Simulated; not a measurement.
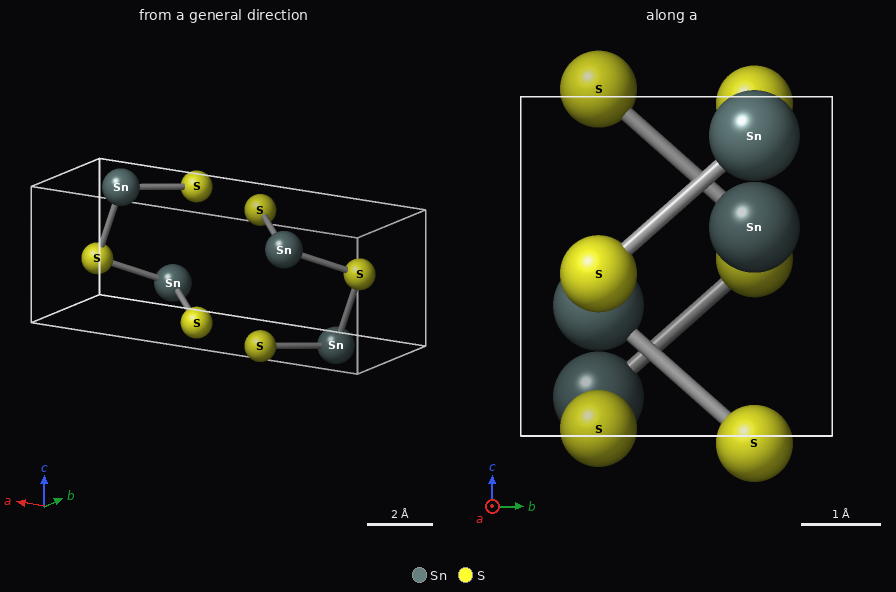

This ball-and-stick model is shown from a general direction and along the a axis. The conventional unit cell is outlined; an atom on or near a face, edge or corner is repeated at each equivalent position.

The cell is given by a = 11.820 Å, b = 3.988 Å, c = 4.340 Å, α = 90.00°, β = 90.00°, γ = 90.00°.

> Determine the stoichiometry.

SnS. The cell holds 4 Sn, 4 S, counting shared atoms by their share.

> What space-group symmetry does the structure have?

Pnma (No. 62), with Sn on 4c and S on 4c.

> What is the topology of the bonding, in broad terms?

The contacts within bonding distance build SnS layers parallel to (100).

The structure comes from a structure as deposited in the Crystallography Open Database. Earlier steps of the study may have refined or changed the cell and positions. It was set up as input for a calculation with the program.

The run behind this (8 atoms in its input) lasted 0.03 s of wall time on 2 threads of Arm Neoverse V1. The host was shared, so the time is rough. The program was a development build.
